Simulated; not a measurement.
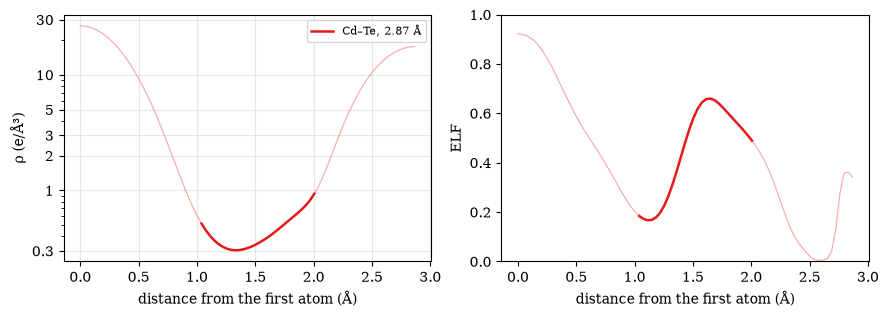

Cd4Te3 (slab). Valence pseudo-density and ELF along straight lines between neighbouring atoms. Thin, pale parts lie inside the atomic spheres.

These are results of DFT PBE, scalar-relativistic, plane waves, PAW, not measurements.

Core electrons are frozen (PAW), and the valence fields are smoothed inside the atomic spheres.

Input file:

```
crystal:
  lattice:
    - [4.6791895935, 0.0, 0.0]
    - [0.0, 4.6791895935, 0.0]
    - [0.0, 0.0, 24.926060076]
  atoms:
    - { symbol: Cd, position: [0.5, 0.5, 0.3008899111] }
    - { symbol: Te, position: [0.5, 0.0, 0.3672599407] }
    - { symbol: Cd, position: [0.0, 0.0, 0.4336299704] }
    - { symbol: Te, position: [0.0, 0.5, 0.5] }
    - { symbol: Cd, position: [0.5, 0.5, 0.5663700296] }
    - { symbol: Te, position: [0.5, 0.0, 0.6327400593] }
    - { symbol: Cd, position: [0.0, 0.0, 0.6991100889] }
basis:
  ecutwfc: 420
kpoints:
  mp_grid: { grid: [8, 8, 1] }
hamiltonian:
  xc: pbe
scf:
  occupations: { method: gaussian, width: 0.05 }
output:
  forces: true
  stress: true
  eigenvalues: true
  write_density: true
  write_potential: true
  elf: true
  volumetric_format: npy
efield:
  axis: 3
  dipole_correction: true
  ramp_width: 0.04
```

Run with:

```sh
dft run input.yaml --threads 1 --pin off --max-ram 2560MiB --backend cpu --events-out ev --progress --plain --runs-dir out
```

What can be read from the curves?

Answer. Cd–Te (2.87 Å): the density is about 0.32 e/Å³ at the midpoint; the ELF is about 0.50 at the midpoint and 0.15 at its lowest between the atoms.

Time and hardware: the PBE single point behind this (7 atoms in its input) took 87 s of wall time on one thread of virtual AMD Turin (Zen 5), with a peak memory of 1.1 GiB. The host was shared, and the program was a development build.
